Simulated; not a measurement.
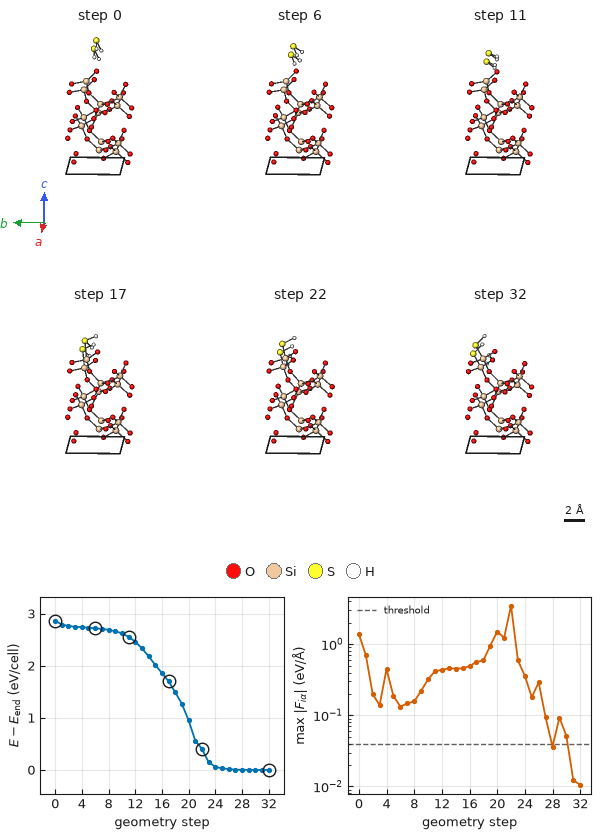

Frames of a constrained relaxation of a slab of composition Si6H2SO12 (cut from the P3_221 phase), marked on the history of the run. Style: ball-and-stick. Shown: the 2 × 1 repeat of the cell, outlined in the plane, without the vacuum (origin shifted), from a free direction.

Case: 1 H2S a cell, tilted, over a top O site. The slab is the (1 0 0) face of SiO2 with H2S on it. 9 atoms are held fixed.

All numbers below come from an electronic-structure code, DFT PBE+D3(BJ), scalar-relativistic, plane waves, PAW. (plane-wave cutoff 420 eV; k-point mesh 3 × 3 × 1; occupations gaussian; smearing width 0.05 eV; no spin polarisation; dipole correction; atoms relaxed in a fixed cell; force threshold 0.04 eV/Å; at most 100 steps)

Describe the path.

Answer. The atom that moves furthest is the S atom (3.44 Å at 45° to the normal (−c side)). Largest moves by element: S 3.44 Å, H 3.29 Å, Si 0.51 Å, O 0.22 Å. The cell doesn't change. Near-neighbour distances that change, for instance: H–O 3.887 → 0.984 Å, S–Si 4.340 → 2.155 Å, H–S 1.407 → 2.361 Å, O–Si 1.522 → 1.631 Å. New bonds form: H–O (3.89 → 0.98 Å), S–Si (4.34 → 2.16 Å). Bonds break: H–S (1.41 → 2.36 Å). Among the angles between lasting bonds that change: Si–O–Si 126.4° → 143.6°, O–Si–O 127.2° → 111.1°, O–Si–O 125.6° → 110.0°. The energy falls by 2.866 eV per cell of the calculation in 32 geometry steps. The largest force component goes from 1.4 to 0.011 eV/Å. The forces were under the threshold at step 28, but the run went on from there. From step 0 to 6: an H atom moves most (1.05 Å), energy −0.147 eV per cell of the calculation. From step 6 to 11: an H atom moves most (0.94 Å), energy −0.162 eV per cell of the calculation. From step 11 to 17: an H atom moves most (1.07 Å), energy −0.855 eV per cell of the calculation. From step 17 to 22: an H atom moves most (0.95 Å), energy −1.298 eV per cell of the calculation. From step 22 to 32: an H atom moves most (1.01 Å), energy −0.405 eV per cell of the calculation.

```csv
step,"E − E(0), meV/atom","largest force component, eV/Å"
0,0.00,1.3851
1,-3.55,0.7077
2,-4.87,0.1992
3,-5.65,0.1389
4,-5.88,0.4465
5,-6.55,0.1863
6,-6.99,0.1328
7,-7.56,0.1470
8,-8.39,0.1568
9,-9.64,0.2204
10,-11.61,0.3210
11,-14.71,0.4168
12,-19.21,0.4355
13,-25.23,0.4578
15,-40.38,0.4563
16,-47.86,0.4924
17,-55.42,0.5619
18,-65.45,0.5909
19,-76.18,0.9558
20,-91.06,1.4991
22,-117.21,3.4742
23,-129.39,0.5912
24,-133.47,0.3578
25,-135.12,0.1806
26,-135.62,0.2905
27,-136.23,0.0935
29,-136.42,0.0930
30,-136.44,0.0516
31,-136.47,0.0123
32,-136.47,0.0105
```

Limits of the set-up: the periodic images lie only 4.9 Å apart, so the values are limited by the cell's size.

The PBE+D3(BJ) relaxation behind this (21 atoms in its input) needed 13 min on 2 threads of Arm Neoverse V1, with a peak memory of 1 GiB. The command was `dft run input.yaml --threads 2 --pin off --max-ram 5120MiB --backend cpu --events-out ev --progress --plain --runs-dir out`. The host was shared, so the time is rough. The program was a development build.
